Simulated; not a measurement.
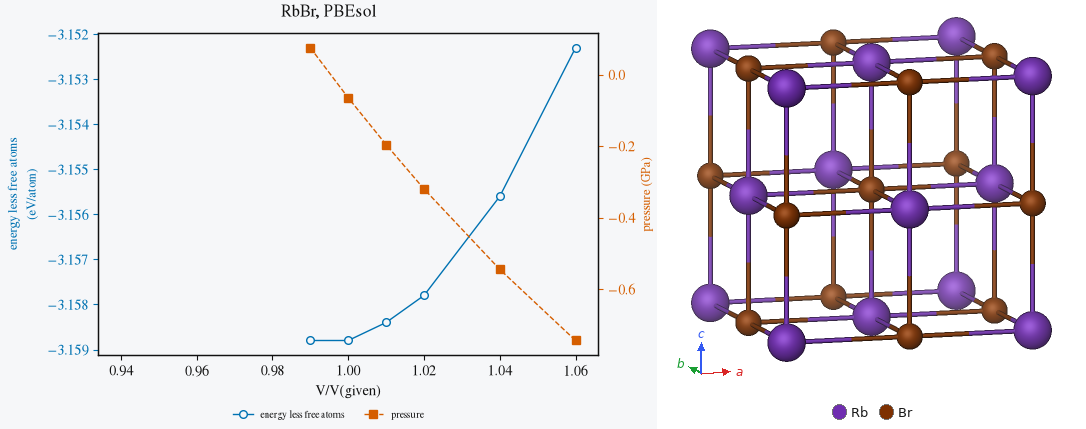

The plot gives the computed energy less free atoms and pressure against V/V(given) for RbBr, space group Fm-3m (No. 225). The conventional cell is drawn beside the plot.

Cell as given: a = 4.847 Å, b = 4.847 Å, c = 4.847 Å, α = 60.00°, β = 60.00°, γ = 60.00°; 2 atoms.

Calculation: periodic Kohn-Sham DFT of a crystal at fixed atoms, scaled to the stated factor times the given cell; pressure positive in compression, energy less spherical unpolarised free atoms. Level: PBEsol.

```tsv
setting	value
method	all-electron LAPW
relativity	scalar
k mesh	7×7×7
occupations	Fermi–Dirac
smearing width	0.03 eV
basis error target	1 (meV/atom)
nucleus	Gaussian
```

V(given) is 40.27 Å³/atom.

The points at V/V(given) 0.94, 0.96 and 0.98 are left out of the plot. What values does the calculation give there?

```json
{"V/V(given)": "0.94", "energy less free atoms (eV/atom)": "-3.1528", "pressure (GPa)": "0.920"}
{"V/V(given)": "0.96", "energy less free atoms (eV/atom)": "-3.1565", "pressure (GPa)": "0.550"}
{"V/V(given)": "0.98", "energy less free atoms (eV/atom)": "-3.1584", "pressure (GPa)": "0.224"}
```

Cost: 9 timed runs behind this (inputs of 2 atoms) took 3 to 6.8 s of wall time each (median 3.2 s), on one thread of Intel Xeon 6975P-C (Granite Rapids). Launch command: `dft run input.yaml --threads 1 --pin off --max-ram 3072MiB --backend cpu --events-out ev --progress --plain --runs-dir out`. The hosts were shared with other jobs. The program was a development build.
